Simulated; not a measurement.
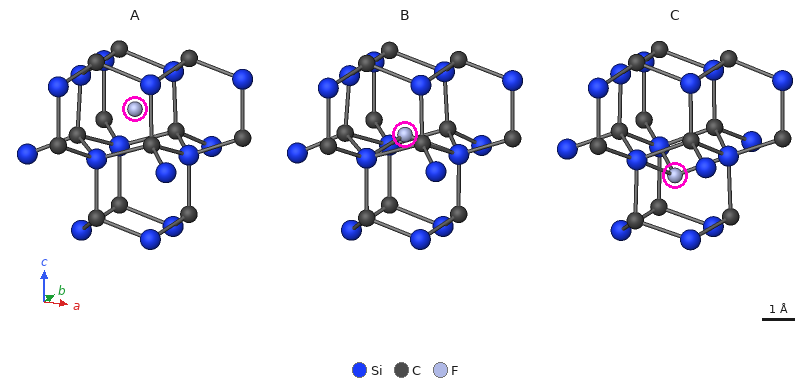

3 geometries from a converged minimum-energy path of a defect cell of composition Si16C16F (cell charge −1) (33 atoms in the cell), shuffled. The picture is a ball-and-stick view of the atoms within 4.3 Å of the middle of the path, seen slightly off an axis. The moving atom is ringed, with any periodic copies. Bonds to atoms that aren't drawn are left out.

The calculation used DFT PBE, scalar-relativistic, plane waves, PAW. Run with plane-wave cutoff 420 eV; k-point mesh 2 × 2 × 2; Gaussian smearing 0.02 eV; 5 movable images; climbing image.

One of them is the converged climbing image. Which?

Answer. B. In order along the path, whose images run from 0 to 6: C (image 0, 0.00 eV), B (image 3, +3.83 eV), A (image 5, +0.90 eV). The F atom travels furthest, 2.54 Å from end to end, along +c, on a straight line. At the highest image its nearest neighbour (Si) is 1.88 Å away, against 1.90 Å at the start, and the surrounding atoms stand up to 0.14 Å off the mean of their end positions. Breaking: 3 F–Si (1.90 → 2.57 Å). Forming: 3 F–Si (3.71 → 1.90 Å).

Limits of the set-up: the periodic images lie only 6.2 Å apart, so the values are limited by the cell's size; the cell is charged, on a uniform background, and energies carry no finite-size correction.

The run took 5.1 min on 4 threads of Intel(R) Xeon(R) Processor @ 2.50GHz (Skylake/Cascade Lake), on a shared host, peak memory 2.1 GiB.
